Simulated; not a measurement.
## Geometry relaxation, with input and output: CoO (part 2 of 2)

CoO (P6₃mc, 4 atoms in the cell); DFT PBEsol, scalar-relativistic, plane waves, PAW, spin-polarised; cutoff 420 eV, 18×18×8 k-mesh, Gaussian smearing of 0.2 eV, collinear spins. The structure derives from a Materials Project entry. It belongs to a series of runs on one base structure; here: cell and atoms relaxed tightly for response.

Geometry of the input (Å; fractional positions):
```
3.0505  0.0000  0.0000
-1.5252  2.6418  0.0000
0.0000  0.0000  5.2535
Co 0.0000  0.0000  0.0095
Co 0.3333  0.6667  0.5095
O  0.0000  0.0000  0.3655
O  0.3333  0.6667  0.8655
```

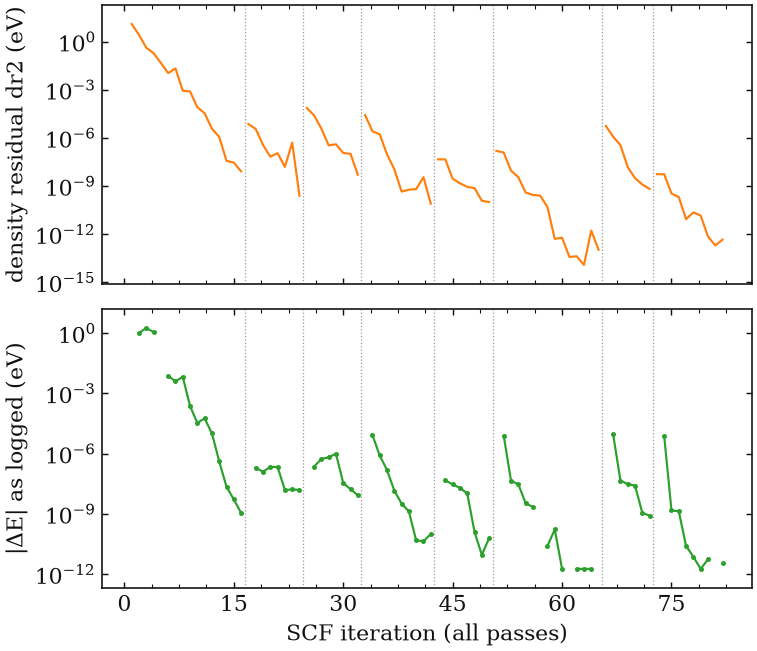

Convergence of the self-consistent field: density residual dr2 and size of the energy change against the SCF iteration. The dotted lines part the SCF passes of the relaxation: geometry steps, rejected trials and re-solves on a re-selected basis. The 8 passes take 7 to 16 iterations each, 82 in all.

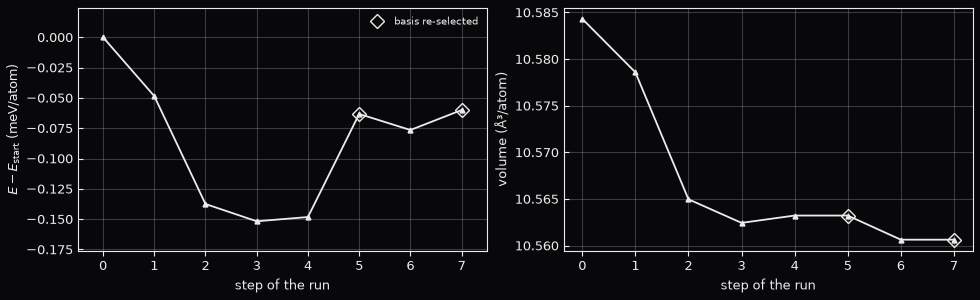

Progress of the relaxation, step by step (the first geometry is step 0 here and step 1 in the log). No atom moves by more than 0.005 Å relative to the cell. The energy falls by 0.1 meV per atom in 5 geometry steps. The largest force component goes from 0.015 to under 0.0001 eV/Å. The pressure goes from −0.14 to 0.00 GPa. The energy change given includes the shifts at the re-selections in mid-walk, which come without any move. A last SCF at the same geometry on a re-selected plane-wave basis shifts the energy by +0.0 meV per atom.

```
basis re-selected at this cell: Δ(F+E_penalty+E_count) = +6.606e-5 eV, ΔP = -0.001 GPa vs the last step (what re-selecting the basis moved, of the pressure what is left beyond the Pulay correction that the steps carried, after the strain that the cell walked since its last selection, with what the two solves' SCF thresholds leave and, on support functions, any second-order correction that the steps lacked; it is no measure of the basis error at this ecutwfc). This SCF's stress stands 5.22e-3 GPa from its target on what of the cell is left free (relax.cell.stress_tol is 1.00e-2 GPa) and its largest allowed force component is 9.22e-5 eV/Å (relax.f_tol is 1.00e-3 eV/Å): within both
SCF converged after 10 iterations
Magnetization: -0.0000 μB (23.0000 up, 23.0000 down)
Absolute magnetization: 4.4646 μB (∫|ρ↑−ρ↓|, with the PAW one-centre terms)
Spin contamination: 1.9561 ħ² per cell (⟨S²⟩ above its minimum at these occupations)
Per-site moments (μB) at R_I (Å): [(-1.8773779890795224, 0.7714179223153271), (1.8773791790412682, 0.7714190532208478), (0.1365781828388642, 0.7714179223153271), (-0.13657889044409477, 0.7714190532208478)]
Free energy (F): -11305.178696 eV
Harris-Foulkes:  -11305.178696 eV  (|F-HF|=0.00e0)
Internal energy: -11305.076572 eV  (E = F + TS)
E sigma→0 (E₀):  -11305.127634 eV
Entropy (-TS):   -0.102123 eV (-25.531 meV/atom)
Fermi energy:    12.429548 eV
--- Per-component energies (eV) ---
  E_band       = -686.979162
  E_kinetic    = 1242.508637
  E_local      = -7518.313351  (includes V_loc(G=0)·N_el)
  E_nonlocal   = 1027.192767
  E_hartree    = 3100.636880
  E_xc         = -454.361717
  E_vxc        = -587.041391  (∫ρ·V_xc dr)
  E_paw        = -3275.430296  (= ΣΔE_a)
  E_vpaw       = -1052.604399  (= ΣTr[D̂ρ^β])
  E_aug_tail   = 0.004782  (compensation charges beyond the density's cutoff)
  E_ewald      = -5427.761689
  E_core_change = 0.447414  (= ΣΔE_core)
  E_smearing   = -0.102123  (= −TS)
  E_closure    = 0.000000  (closes the sum)
  Σ components = -11305.178696   (vs F -11305.178696, Δ=0.00e0)
--- Forces (eV/Å), atoms counted from 1 ---
  atom   1  Co    -0.00000000     0.00000000     0.00006187
  atom   2  Co     0.00000000     0.00000000     0.00008808
  atom   3  O      0.00000000    -0.00000000    -0.00006157
  atom   4  O      0.00000000     0.00000000    -0.00009347
  max |Σ_I F_I| component: 5.09e-6 eV/Å
--- Stress (GPa, compression-positive) ---
       -0.005219       0.000000       0.000000
        0.000000      -0.005219       0.000000
        0.000000       0.000000       0.004419
  P = ⅓ Tr σ = -0.0020 GPa (-0.020 kbar)
--- Band table (eV; the first three rows and the last of 532) ---
  k-point 0 ↑: bands = ["-83.7810", "-81.3858", "-47.4805", "-47.0665", "-47.0665", "-44.9954", "-44.7997", "-44.7997", "-8.2153", "-7.4533", "4.5583", "5.7296", "6.1548", "6.1548", "6.9945", "6.9945", "10.1309", "10.1309", "10.5387", "11.4157", "11.4157", "12.4712", "12.4712", "12.5774", "14.1770", "14.3720", "14.3720", "18.4454", "19.4844", "25.8974", "27.4139"]
  k-point 1 ↑: bands = ["-83.7809", "-81.3858", "-47.4804", "-47.0665", "-47.0665", "-44.9953", "-44.7997", "-44.7997", "-8.1904", "-7.4805", "4.5776", "5.6661", "6.1591", "6.1591", "6.9824", "6.9824", "10.1428", "10.1428", "10.6065", "11.4235", "11.4235", "12.4833", "12.4833", "12.6782", "14.1951", "14.3453", "14.3453", "17.9233", "19.9881", "25.4606", "27.4022"]
  k-point 2 ↑: bands = ["-83.7809", "-81.3857", "-47.4804", "-47.0665", "-47.0665", "-44.9954", "-44.7997", "-44.7997", "-8.1207", "-7.5559", "4.6379", "5.4978", "6.1697", "6.1697", "6.9528", "6.9528", "10.1718", "10.1718", "10.7836", "11.4400", "11.4400", "12.5170", "12.5170", "12.8852", "14.2775", "14.2775", "14.3178", "17.0825", "20.7876", "24.5247", "27.3878"]
  k-point 265 ↓: bands = ["-83.7783", "-81.3829", "-47.4765", "-47.0895", "-47.0854", "-44.9906", "-44.8260", "-44.8210", "-7.3424", "-7.0863", "5.3156", "5.3905", "5.3957", "5.7578", "6.7403", "6.9445", "9.5034", "10.2834", "10.7166", "11.0647", "11.1571", "11.4717", "11.8312", "12.5779", "13.0625", "13.4893", "19.7103", "20.2904", "20.7983", "20.8756", "22.3860"]
--- Relaxed structure (6 steps of the walk, 6 accepted, 2 SCFs on fresh bases) ---
  F+E_penalty+E_count = -11305.17869568 eV   max|allowed force component| = 9.219e-5 eV/Å   (the final SCF, on the basis selected at the relaxed cell)
  cell:  # Å, volume = 42.2425 Å³
    - [3.042012070607948, 0.0, 0.0]
    - [-1.521006035303974, 2.6344597317653844, -1.2165190906007685e-35]
    - [0.0, -2.4191928665025195e-35, 5.2710553473589465]
  atoms:
    - { symbol: Co, position: [4.6403378374447993e-38, -3.700743415524894e-17, 0.010106497372579664] }
    - { symbol: Co, position: [0.3333333333333333, 0.6666666666666666, 0.5101063364169149] }
    - { symbol: O, position: [1.675388539188276e-36, -3.700743415524894e-17, 0.3648939034723421] }
    - { symbol: O, position: [0.3333333333333333, 0.6666666666666666, 0.8648942626381635] }
--- Löwdin populations: 4 sites ---
  site symbol       q [e]    m [muB]
     0     Co     16.0103    -1.9977
     1     Co     16.0103     1.9977
     2      O      6.8227     0.1941
     3      O      6.8227    -0.1941
  spilling = 0.007261 (of n_electrons = 46.000000)
```

**Trajectory as extended XYZ (Å, eV, eV/Å), 8 frames, from step=1 to step=8**
```
4
Lattice="3.0505 0.0000 0.0000 -1.5252 2.6418 0.0000 0.0000 0.0000 5.2535" Properties=species:S:1:pos:R:3:forces:R:3 step=1 energy=-11305.17846 pressure_GPa=-0.14
Co    0.0000    0.0000    0.0499    0.0000   0.0000  -0.0139
Co    0.0000    1.7612    2.6767    0.0000   0.0000  -0.0148
O     0.0000    0.0000    1.9202    0.0000   0.0000   0.0139
O     0.0000    1.7612    4.5469    0.0000   0.0000   0.0149
4
Lattice="3.0488 0.0000 0.0000 -1.5244 2.6403 0.0000 0.0000 0.0000 5.2566" Properties=species:S:1:pos:R:3:forces:R:3 step=2 energy=-11305.17865 pressure_GPa=-0.10
Co    0.0000    0.0000    0.0503    0.0000   0.0000  -0.0071
Co    0.0000    1.7602    2.6786    0.0000   0.0000  -0.0077
O     0.0000    0.0000    1.9209    0.0000   0.0000   0.0070
O     0.0000    1.7602    4.5492    0.0000   0.0000   0.0077
4
Lattice="3.0442 0.0000 0.0000 -1.5221 2.6363 0.0000 0.0000 0.0000 5.2658" Properties=species:S:1:pos:R:3:forces:R:3 step=3 energy=-11305.17901 pressure_GPa=0.00
Co    0.0000    0.0000    0.0517    0.0000   0.0000   0.0068
Co    0.0000    1.7575    2.6846    0.0000   0.0000   0.0070
O     0.0000    0.0000    1.9229    0.0000   0.0000  -0.0069
O     0.0000    1.7575    4.5558    0.0000   0.0000  -0.0070
4
Lattice="3.0429 0.0000 0.0000 -1.5215 2.6353 0.0000 0.0000 0.0000 5.2688" Properties=species:S:1:pos:R:3:forces:R:3 step=4 energy=-11305.17906 pressure_GPa=0.01
Co    0.0000    0.0000    0.0528    0.0000   0.0000  -0.0012
Co    0.0000    1.7568    2.6872    0.0000   0.0000  -0.0012
O     0.0000    0.0000    1.9230    0.0000   0.0000   0.0012
O     0.0000    1.7568    4.5573    0.0000   0.0000   0.0012
4
Lattice="3.0429 0.0000 0.0000 -1.5215 2.6353 0.0000 0.0000 0.0000 5.2691" Properties=species:S:1:pos:R:3:forces:R:3 step=5 energy=-11305.17905 pressure_GPa=-0.00
Co    0.0000    0.0000    0.0528    0.0000   0.0000   0.0000
Co    0.0000    1.7568    2.6874    0.0000   0.0000   0.0000
O     0.0000    0.0000    1.9231    0.0000   0.0000   0.0000
O     0.0000    1.7568    4.5577    0.0000   0.0000   0.0000
4
Lattice="3.0429 0.0000 0.0000 -1.5215 2.6353 0.0000 0.0000 0.0000 5.2691" Properties=species:S:1:pos:R:3:forces:R:3 step=6 energy=-11305.17871 pressure_GPa=-0.02
Co    0.0000    0.0000    0.0528    0.0000   0.0000   0.0001
Co    0.0000    1.7568    2.6874    0.0000   0.0000   0.0001
O     0.0000    0.0000    1.9231    0.0000   0.0000  -0.0001
O     0.0000    1.7568    4.5577    0.0000   0.0000  -0.0001
4
Lattice="3.0420 0.0000 0.0000 -1.5210 2.6345 0.0000 0.0000 0.0000 5.2711" Properties=species:S:1:pos:R:3:forces:R:3 step=7 energy=-11305.17876 pressure_GPa=-0.00
Co    0.0000    0.0000    0.0533    0.0000   0.0000   0.0001
Co    0.0000    1.7563    2.6888    0.0000   0.0000   0.0001
O     0.0000    0.0000    1.9234    0.0000   0.0000   0.0000
O     0.0000    1.7563    4.5589    0.0000   0.0000  -0.0001
4
Lattice="3.0420 0.0000 0.0000 -1.5210 2.6345 0.0000 0.0000 0.0000 5.2711" Properties=species:S:1:pos:R:3:forces:R:3 step=8 energy=-11305.17870 pressure_GPa=-0.00
Co    0.0000    0.0000    0.0533    0.0000   0.0000   0.0001
Co    0.0000    1.7563    2.6888    0.0000   0.0000   0.0001
O     0.0000    0.0000    1.9234    0.0000   0.0000  -0.0001
O     0.0000    1.7563    4.5589    0.0000   0.0000  -0.0001
```

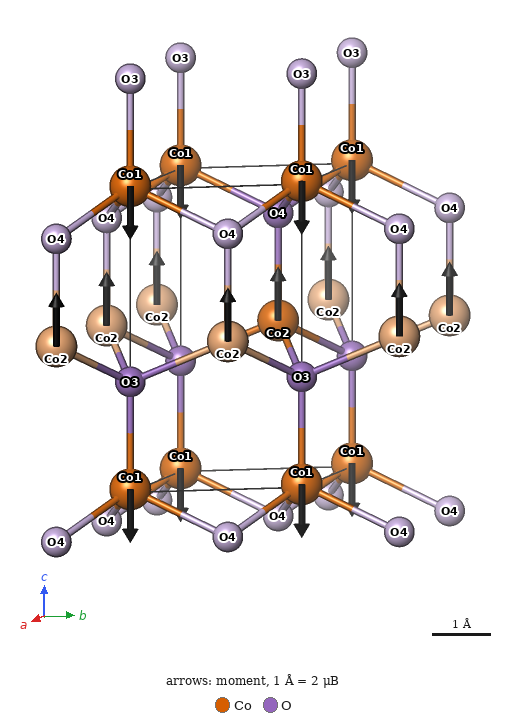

Magnetic moments of the sites as black arrows (ball-and-stick view of the cell of the calculation, seen slightly off an axis; neighbours outside the cell are drawn fainter; atoms are numbered from 1 in the order of the input); small moments hardly show. The run is collinear, so the axis drawn is arbitrary. Site moments: Co2 (1.88 μB); Co1 (−1.88 μB); O4 (−0.14 μB); O3 (0.14 μB). They are counted near the atoms and needn't add up to the moment of the cell.

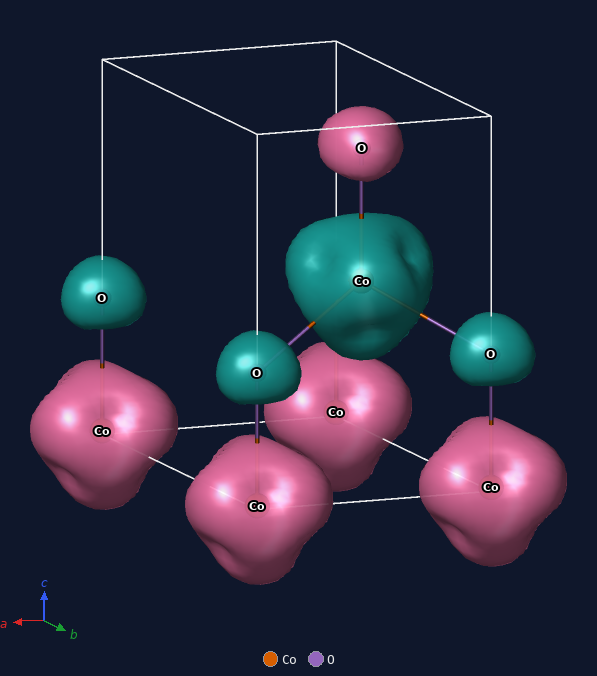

Isosurfaces of the spin density (up minus down) at +0.08 (teal) and −0.08 e/Å³ (pink), seen at an oblique angle. Sticks mark near contacts. The outline is the cell set on symmetry axes of the magnetic structure. The cell of the calculation (4 atoms) carries 0.0 μB net. In a PAW calculation such maps are meaningful between the atoms, not at the nuclei.

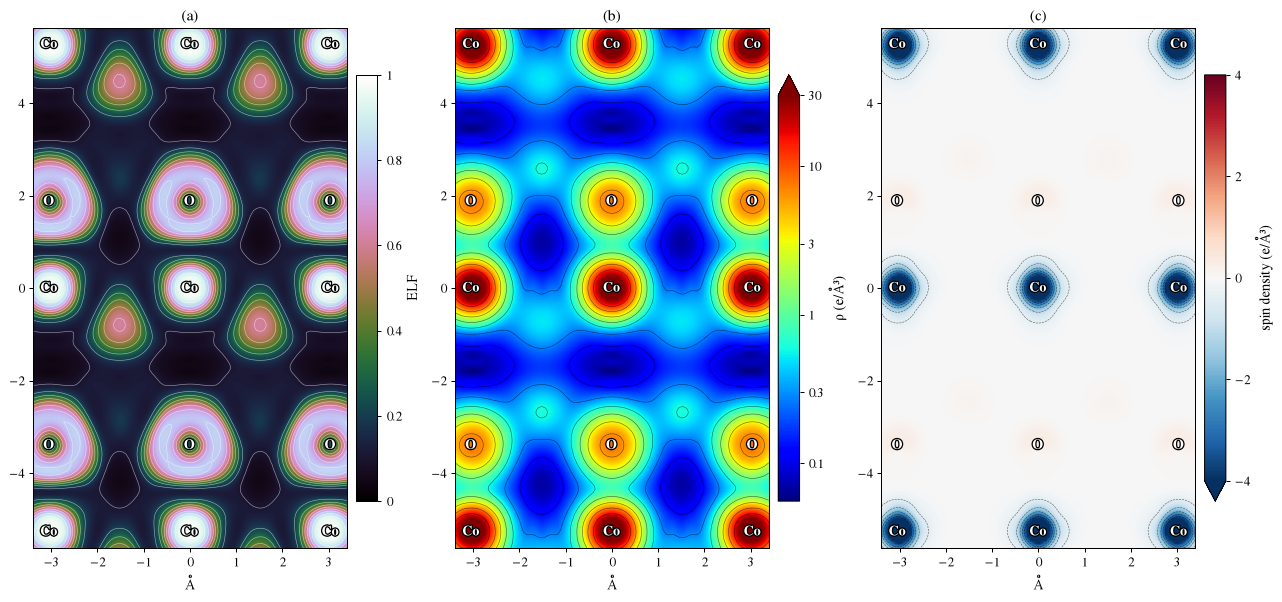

(a) ELF; (b) valence pseudo-density; (c) magnetisation density (up minus down) on the (100) plane of the conventional cell of the magnetic structure. Atoms in the plane: Co and O. Co–O (1.87 Å): ρ is about 0.86 e/Å³ halfway; the ELF is about 0.20 at the midpoint (a polar contact without a shared pair, in a metal). Away from the nuclei the density in this plane falls to 0.06 e/Å³ at its lowest. The strong features right at Co lie inside the PAW spheres (semicore, d or f shells) and say nothing about bonding. The cell of the calculation (4 atoms) carries 0.0 μB net.

**Key numbers**

| quantity | value |
| --- | --- |
| outcome | converged |
| space group (tolerance 0.01 Å) | P6₃mc (186) |
| electrons treated | 46 |
| free energy | −11305.1787 eV |
| Fermi energy | 12.430 eV |
| gap on the k-point mesh | none (metallic) |
| net moment of the cell | 0.00 μB |
| integrated absolute moment | 4.46 μB |
| pressure | 0.00 GPa |
| final volume | 42.24 Å³ |
| largest force (length of the vector) at the end | under 0.001 eV/Å |
| final cell | a = 3.042 Å, b = 3.042 Å, c = 5.271 Å, α = 90.00°, β = 90.00°, γ = 120.00° |
| wall time | 4.4 min (CPU time 8.5 min) |
| peak memory | 0.84 GiB |

**Notes**

Results are sensitive to the k-point mesh.

Hardware: 2 threads of Intel Xeon Platinum 8488C (Sapphire Rapids). The host was shared, and the program was a development build.
